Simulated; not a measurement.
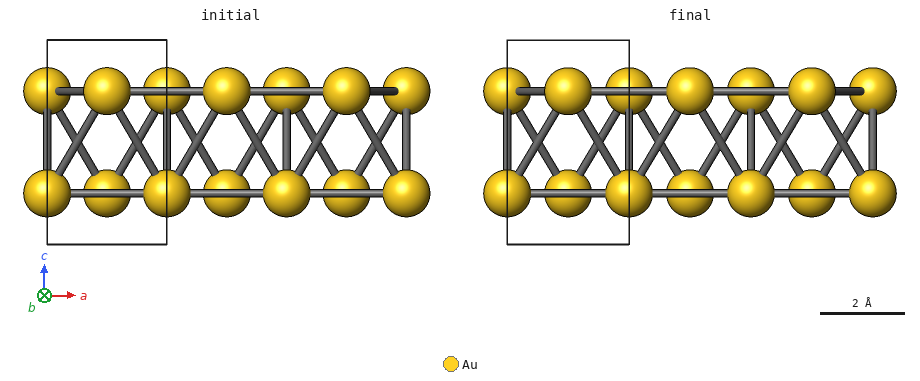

The structure of a crystal of Au (set up in Cmcm) before (left) and after (right) a relaxation, at one scale.

A ball-and-stick model of the conventional cell (2 times the calculation's cell), repeated 3 × 1 × 1 with one cell outlined, seen along the b axis. Lengths and directions refer to the drawn axes.

Case: cell and atoms relaxed tightly for response.

Method: DFT PBE, scalar-relativistic, plane waves, PAW.

Input
```yaml
crystal:
  lattice:
    - [1.4327106726, -2.570381038, 0.0]
    - [1.4327106726, 2.570381038, 0.0]
    - [0.0, 0.0, 4.8921328889]
  atoms:
    - { symbol: Au, position: [0.6639514436, 0.3360485564, 0.25] }
    - { symbol: Au, position: [0.3360485564, 0.6639514436, 0.75] }
basis:
  ecutwfc: 420
kpoints:
  mp_grid: { grid: [16, 16, 10] }
hamiltonian:
  xc: pbe
scf:
  occupations: { method: fermi_dirac, width: 0.15 }
output:
  forces: true
  stress: true
  eigenvalues: true
relax:
  adjacent_minimum: "off"
  f_tol: 0.001
  max_steps: 60
  cell: { stress_tol: 0.01 }
```

Launched with:
```bash
dft run input.yaml --threads 1 --pin off --max-ram 3072MiB --backend cpu --events-out ev --progress --plain --runs-dir out
```

Q: Describe what moved and what it gained.

A: The energy falls by 2.3 meV per cell of the calculation in 4 accepted moves (6 points after the start). Largest force component: 0.0065 eV/Å at the start, under 0.0001 eV/Å at the end. The pressure goes from 0.02 to 0.00 GPa. The line search rejected the trial step at point 3 of the run, counted from 0. The SCF was repeated once at an unchanged geometry on a basis and grid sized afresh for the cell, which shifted the energy by less than 0.05 meV per cell of the calculation at most. The largest moves relative to the cell, 0.014 Å, are those of Au1 and Au2. Au1 goes along −b. The drawn cell changes at constant volume: a 2.865 → 2.916 Å (+1.8 %), b 5.141 → 5.052 Å (−1.7 %), c 4.892 → 4.889 Å (−0.1 %). Among the contacts that change: Au1–Au1 2.865 → 2.916 Å, Au1–Au1 (another image) 2.943 → 2.917 Å. The space group (tolerance 0.01 Å) goes from Cmcm (No. 63) to P6_3/mmc (No. 194).

Time and hardware: a run of the PBE cell relaxation behind this (2 atoms in its input) took 5.3 min (wall time) on one thread of Intel Xeon at 2.5 GHz (Skylake/Cascade Lake), with a peak memory of 0.57 GiB. The host was shared, and the program was a development build.
